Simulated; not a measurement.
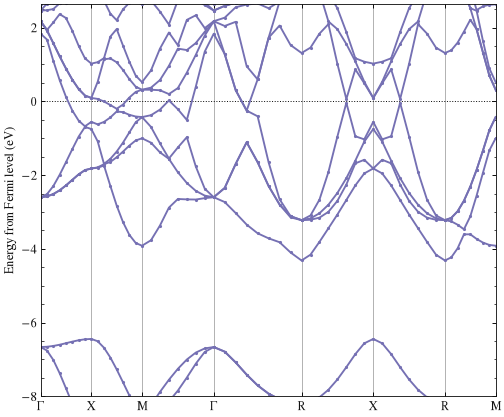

Band structure. Energies are counted from the Fermi level. The path runs straight from each named point to the next.

> Which Bravais lattice do the labels of the path belong to?

A simple cubic lattice: the path Γ–X–M–Γ–R–X–R–M runs through the special points of its Brillouin zone.

The input:

```
crystal:
  lattice:
    - [4.891, 0.0, 0.0]
    - [0.0, 4.891, 0.0]
    - [0.0, 0.0, 4.891]
  atoms:
    - { symbol: Ca, position: [0.0, 0.0, 0.0] }
    - { symbol: Pb, position: [0.0, 0.5, 0.5] }
    - { symbol: Pb, position: [0.5, 0.0, 0.5] }
    - { symbol: Pb, position: [0.5, 0.5, 0.0] }
kpoints:
  mp_grid: { grid: [8, 8, 8] }
  band_path:
    path:
      - [0.0, 0.0, 0.0]
      - [0.0, 0.5, 0.0]
      - [0.5, 0.5, 0.0]
      - [0.0, 0.0, 0.0]
      - [0.5, 0.5, 0.5]
      - [0.0, 0.5, 0.0]
      - [0.5, 0.5, 0.5]
      - [0.5, 0.5, 0.0]
    npoints: 8
scf:
  occupations: { method: fermi_dirac, width: 0.08 }
hamiltonian:
  xc: pbe
  pseudopotentials: { kind: all_electron, datasets: crystal }
output:
  forces: true
  stress: true
  eigenvalues: true
  efg: { contact_densities: true }
```

> Does this material conduct, going by its bands?

A metal: 2 bands cross the Fermi level along this path.

> Which levels at R lie nearest to the Fermi level?

At R the nearest levels lie 3.22 eV below and 1.31 eV above the Fermi level.

Spin-orbit coupling is left out, which matters for Pb.

The run behind this (4 atoms in its input) took 48 s of wall time on one thread (processor not recorded). The program was a development build.
